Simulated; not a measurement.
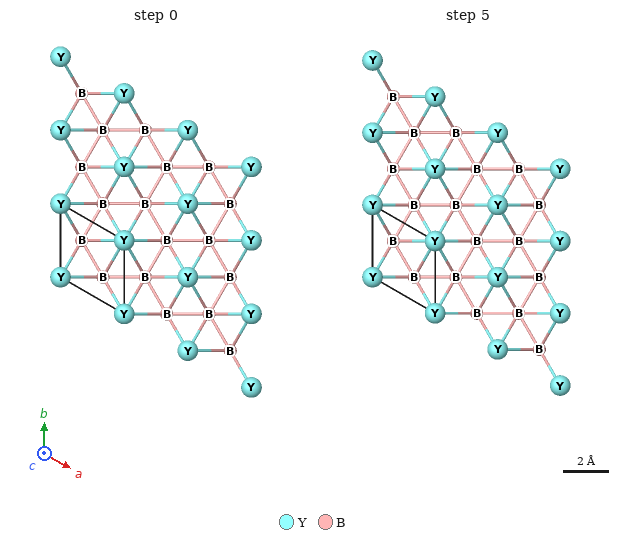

The structure of crystalline YB₂ (set up in P6/mmm) before (left) and after (right) a relaxation, at one scale.

A ball-and-stick model of the cell of the calculation, repeated 3 × 3 × 1 with one cell outlined, seen along the c axis.

Case: cell and atoms relaxed from 1.0 times the given volume.

Method: DFT, LDA, PAW with the program's default frozen-core files, scalar-relativistic. Settings: plane-wave cutoff 420 eV; k-point mesh 11 × 11 × 9; occupations fermi dirac; smearing width 0.05 eV; no spin polarisation; cell and atoms relaxed; force threshold 0.005 eV/Å; at most 80 steps.

Q: Summarise the run.

A: No atom moves by more than 0.005 Å relative to the cell. The drawn cell changes as follows: a = b 3.304 → 3.248 Å (−1.7 %), c 3.846 → 3.800 Å (−1.2 %); the volume changes by −4.6 %. Among the contacts that change: Y–Y 3.304 → 3.248 Å, B–Y 2.709 → 2.670 Å, B–B 1.908 → 1.875 Å. The space group stays P6/mmm (No. 191). After 3 accepted moves (5 points after the start) the energy has fallen by 42.4 meV per cell of the calculation. All forces vanish by symmetry, so only the cell relaxes. Pressure: −7.78 GPa at the start and −0.03 GPa at the end. The line search rejected the trial step at point 1 of the run. At 1 point the geometry stayed and the basis and grid were re-selected for the new cell (energy shift of 1.1 meV per cell of the calculation at most each time).

The run behind this (3 atoms in its input) needed 10 s of wall time on one thread of Arm Neoverse V2. The command was `dft run input.yaml --threads 1 --pin off --max-ram 3072MiB --backend cpu --events-out ev --progress --plain --runs-dir out`. The host was shared, and the program was a development build.
